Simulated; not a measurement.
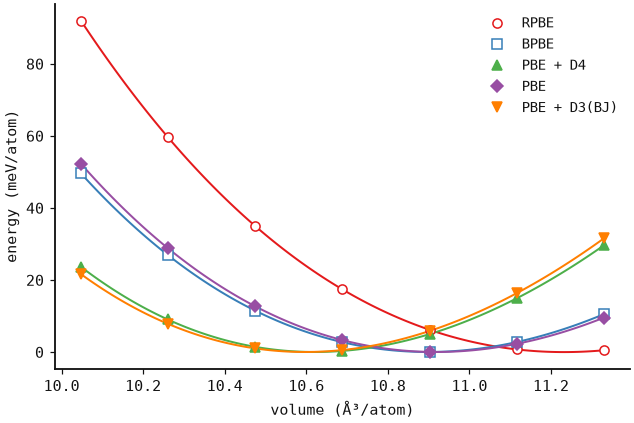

Figure. Energy against volume, with one curve for each functional, for Co (space group P6_3/mmc).

The fitted equilibrium volumes, smallest first, are PBE + D3(BJ) 10.597, PBE + D4 10.621, BPBE 10.898, PBE 10.919, RPBE 11.232 Å³/atom. The fitted bulk moduli, smallest first, are RPBE 194.7, BPBE 209.6, PBE 210.0, PBE + D3(BJ) 222.7, PBE + D4 223.2 GPa.

Computed with an electronic-structure code: plane-wave DFT, collinear spins; energies at scaled volumes of the given cell, shape and fractions fixed, counted from the fit's minimum, third-order Birch-Murnaghan fit. All runs: collinear spin.

k mesh 12×12×4; occupations Fermi–Dirac; smearing width 0.05 eV; potentials built-in PAW; wave cutoff 420 eV; density cutoff 1680 eV.

Limits of the calculation: the functional was run on potentials made for another functional (RPBE, BPBE); the atomic fractions, and in a volume scan the shape, are frozen while scaling, which makes layered, chain and framework solids too stiff.

Timing: 40 timed runs behind this (inputs of 4 atoms) needed 12 s to 4.8 min of wall time each (median 38 s), on 2 threads of Arm Neoverse V1 or Intel Xeon at 2.5 GHz (Skylake/Cascade Lake). The hosts were shared, and the program was a development build.
